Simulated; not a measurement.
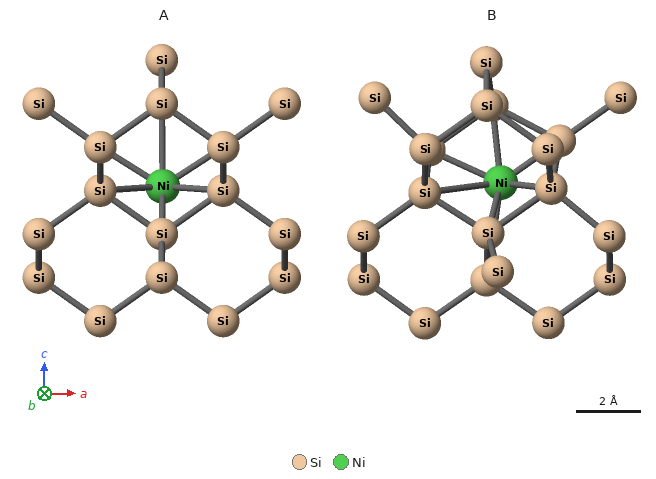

Two geometries of a defect cell of composition Si16Ni, drawn at one scale. One is the start of a relaxation, the other its converged end. The picture is a ball-and-stick view of the atoms within 5.8 Å of the atom that moves most (axes of the conventional cell (2 times the calculation's cell) (origin shifted)), seen along the b axis. Lengths and directions refer to the drawn axes.

Computed with DFT PBEsol, scalar-relativistic, plane waves, PAW. Set-up: plane-wave cutoff 420 eV; k-point mesh 3 × 3 × 3; occupations gaussian; smearing width 0.02 eV; collinear spin; atoms relaxed in a fixed cell; force threshold 0.02 eV/Å; at most 60 steps.

> Which geometry has the lower energy?

Structure B is the relaxed one. Case: Ni interstitial, charge +0, atoms relaxed. The largest moves, 0.33 Å, are those of Si and Ni atoms. By element the largest moves are Ni 0.33 Å, Si 0.33 Å. The cell stays as it was. Near-neighbour distances that change, for instance: Ni–Si 2.723 → 3.064 Å, Ni–Si 2.758 → 3.089 Å, Ni–Si 2.718 → 2.434 Å, Ni–Si 2.683 → 2.427 Å. Bond angles that change, for instance: Si–Si–Ni 177.7° → 160.7°, Si–Si–Ni 177.0° → 160.8°, Si–Si–Ni 70.0° → 80.1°. After 6 accepted moves (7 points after the start) the energy has fallen by 0.164 eV per cell of the calculation. Largest force component: 0.58 eV/Å at the start, 0.0067 eV/Å at the end. 1 step only repeated the SCF at the same geometry. The program noted that the starting moments weren't kept. The run took 3.2 min on 4 threads of Arm Neoverse V1, with other jobs on the host, peak memory 1.1 GiB.

Limits of the set-up: the periodic images lie only 7.7 Å apart, so the values are limited by the cell's size.
